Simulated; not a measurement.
# EuAl$_{2}$Si$_{2}$: what the fields show

Input

```
crystal:
  lattice:
    - [4.181, 0.0, 0.0]
    - [-2.0905, 3.6208522132, 0.0]
    - [0.0, 0.0, 7.259]
  atoms:
    - { symbol: Eu, position: [-0.003966, -0.012365, 0.005853], spin: 7.0 }
    - { symbol: Si, position: [0.651646, 0.325717, 0.735943] }
    - { symbol: Si, position: [0.336241, 0.666691, 0.264383] }
    - { symbol: Al, position: [0.672312, 0.33971, 0.37708] }
    - { symbol: Al, position: [0.334646, 0.67535, 0.633463] }
hamiltonian:
  xc: pbe
  pseudopotentials: { kind: paw }
magnetization:
  spin_polarized: true
kpoints:
  mp_grid: { grid: [7, 7, 4] }
scf:
  occupations: { method: fermi_dirac, width: 0.05 }
output:
  forces: true
  stress: true
  eigenvalues: true
  write_density: true
  write_potential: true
  elf: true
  volumetric_format: npy
```

Run with:

```sh
dft run input.yaml --threads 2 --pin off --max-ram 5120MiB --backend cpu --events-out ev --progress --plain --runs-dir out
```

Below, planes, directions and counts refer to the conventional cell (a = 4.18 Å, b = 4.18 Å, c = 7.26 Å, α = 90.00°, β = 90.00°, γ = 120.00°).

Space group P1; changed on purpose from its base cell (atoms moved at random by about 0.05 A); not relaxed (largest force 0.5 eV/Å); no Hubbard U on the f states and no spin–orbit coupling; spin-polarised.

The calculation used Kohn-Sham DFT of a periodic cell, PBE, built-in PAW.

Core electrons are frozen (PAW), and the valence fields are smoothed inside the atomic spheres.

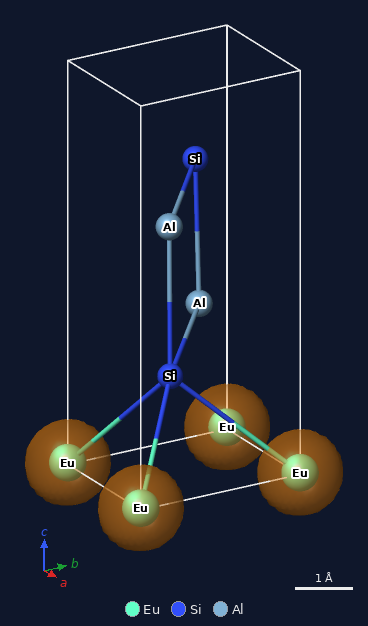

Figure 1. Isosurface of the spin density at +0.6 e/Å³ (orange), seen at an oblique angle. Sticks mark near contacts.

> Which atoms carry the moments, and with what signs?

The largest spin moments sit on Eu: +6.7 μB in one cell of 5 atoms: parallel main moments, as the calculation's own cell holds one site of this kind. The cell of the calculation (5 atoms) carries 6.9 μB of net spin moment.

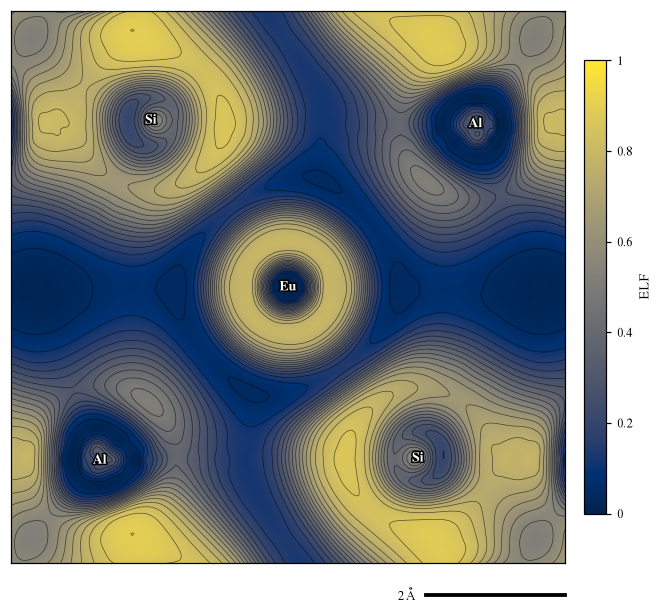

Figure 2. Electron localisation function on the (110) plane of the conventional cell.

> What does the map show?

- The plane passes through Eu, Si and Al nuclei.
- Eu–Si (3.10 Å): the ELF peaks at about 0.80 in the valence shell of Si, 1.0 Å from its nucleus, and drops to about 0.15 between the two atoms.
- The features right at Eu lie inside the PAW spheres, where the map follows smoothed inner orbitals and isn't to be read closely.

> Does the calculation give a band gap?

It is gapless in this calculation (a metal or semimetal).

Cost: the PBE single point behind this (5 atoms in its input) took 52 s of wall time on 2 threads of Arm Neoverse V1, with a peak memory of 0.66 GiB. The host was shared, and the program was a development build.
